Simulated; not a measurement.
Input structure:

```yaml
crystal:
  lattice:
    - [3.77580, 0.00000, 0.00000]
    - [-1.88790, 3.26994, 0.00000]
    - [0.00000, 0.00000, 9.49073]
  atoms:
    - { symbol: Gd, position: [0.33333, 0.66667, 0.85475] }
    - { symbol: Gd, position: [0.66667, 0.33333, 0.14525] }
    - { symbol: C, position: [0.00000, 0.00000, 0.00000] }
    - { symbol: Cl, position: [0.33333, 0.66667, 0.33430] }
    - { symbol: Cl, position: [0.66667, 0.33333, 0.66570] }
```

### What does this file describe?

Chemical formula Gd₂CCl₂. The structure has P-3m1 (No. 164) symmetry and a primitive hexagonal lattice. It has 5 atoms to the cell (2 Gd, 1 C, 2 Cl). The neighbours of Gd are three C and three Cl in a distorted octahedral arrangement (2.58 Å to C, 2.82 Å to Cl). About every C there are six Gd in an octahedral arrangement at 2.58 Å. The neighbours of Cl are three Gd in a trigonal pyramidal arrangement at 2.82 Å. The contacts within bonding distance build Gd2CCl2 layers parallel to (001).

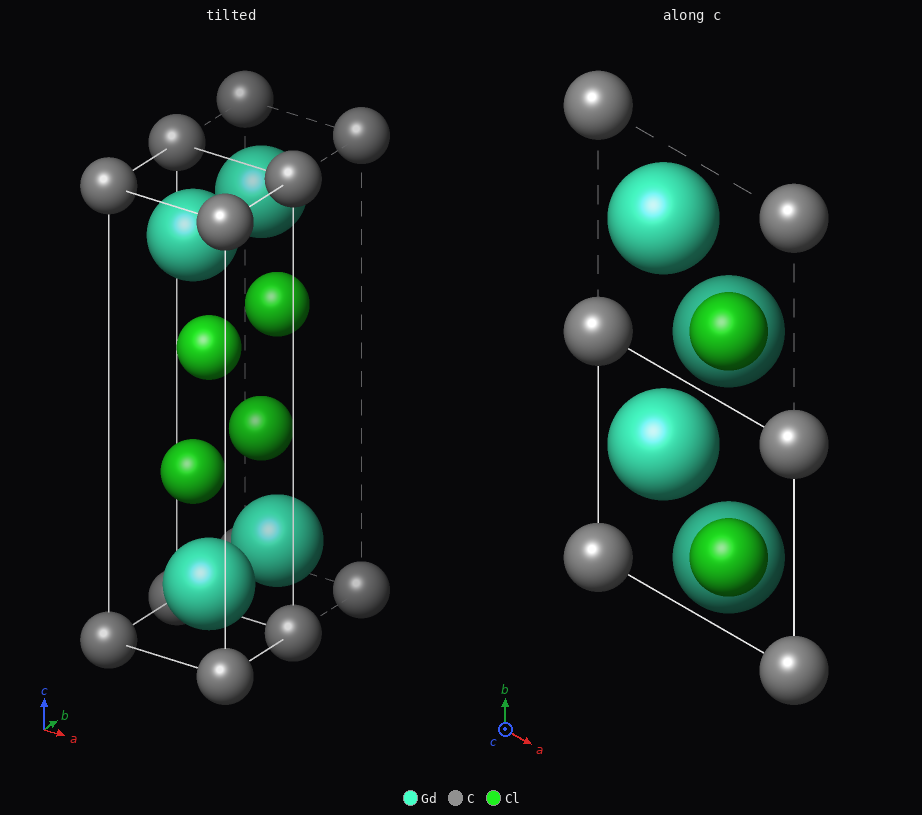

The image is a spheres-only drawing of a crystal, viewed slightly off an axis and along the c axis. 1×2×1 cells are drawn; the solid outline is the conventional unit cell. Colours: gadolinium teal, carbon grey, chlorine green.

The initial geometry was a structure as deposited in the Crystallography Open Database. Earlier steps of the study, as a rule a relaxation of our own, may have changed the cell and positions, so they can lie some per cent off the listed ones. An electronic-structure calculation with the program was run on it.

Timing: the PBEsol single point behind this (5 atoms in its input) took 4.6 s (wall time) on 8 threads of Arm Neoverse V1, with a peak memory of 0.59 GiB. Launch command: `dft run input.yaml --threads 8 --pin off --max-ram 14336MiB --backend cpu --events-out ev --progress --plain --runs-dir out`. The host was shared, and the program was a development build.
